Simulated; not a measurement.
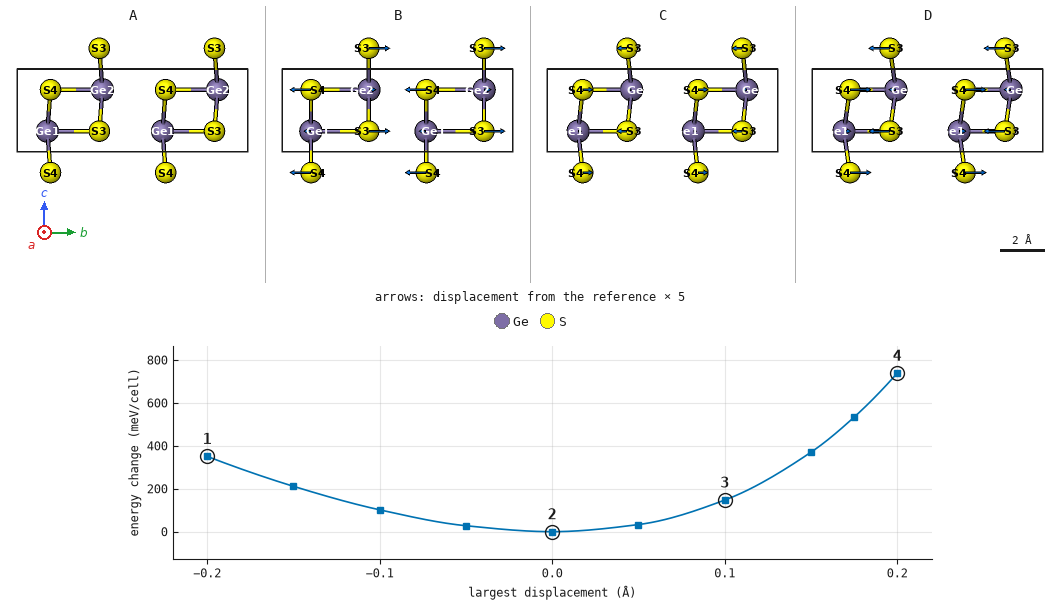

A crystal of GeS (Cmcm): a normal mode at the zone centre is frozen in with the cell fixed, the amplitude being the largest displacement of an atom. The frames are shuffled; the numbered points of the plot belong to them. A ball-and-stick model of the conventional cell (2 times the calculation's cell), repeated 1 × 1 × 1 with one cell outlined, seen along the a axis. Blue arrows: displacements from the reference. Lengths and directions refer to the drawn axes.

These are results of DFT PBEsol, scalar-relativistic, plane waves, PAW, not measurements. Settings: plane-wave cutoff 420 eV; k-point mesh 10 × 10 × 10; occupations gaussian; smearing width 0.03 eV; no spin polarisation. Energies (free energies at the smearing named) are counted from the relaxed crystal.

**Match the frames to the points.**

Point 1 is frame B (the amplitude −0.20 Å, 351 meV/cell); 2 is frame A (the amplitude 0.00 Å, 0 meV/cell); 3 is frame C (the amplitude 0.10 Å, 147 meV/cell); 4 is frame D (the amplitude 0.20 Å, 739 meV/cell). The harmonic wavenumber of the mode is 283 cm⁻¹, a stable vibration. Of the computed points the lowest is at the amplitude 0.00 Å, 0 meV/cell. The end points stand at 351 meV/cell (−0.20 Å) and 739 meV/cell (0.20 Å). The well is lopsided: at ±0.200 Å the energy is 2.1 times higher on the positive side. At the highest point the shortest interatomic distance is 2.11 Å, against 2.38 Å in the reference. The distortion keeps the space group Cmcm. The band gap on the mesh, 0.19 eV in the reference, closes at −0.20 Å, −0.15 Å, −0.10 Å.

Wall-clock times, where recorded: PBEsol single point (10 runs, 4 atoms), 10 to 14 s each; PBEsol phonon run, 5.7 min. They ran on 2 threads of Intel Xeon Platinum 8259CL (Skylake/Cascade Lake). Launch command: `dft run input.yaml --threads 2 --pin off --max-ram 5120MiB --backend cpu --events-out ev --progress --plain --runs-dir out`. The times give a sense of scale, and aren't a controlled comparison. The hosts were shared, and the program was a development build.
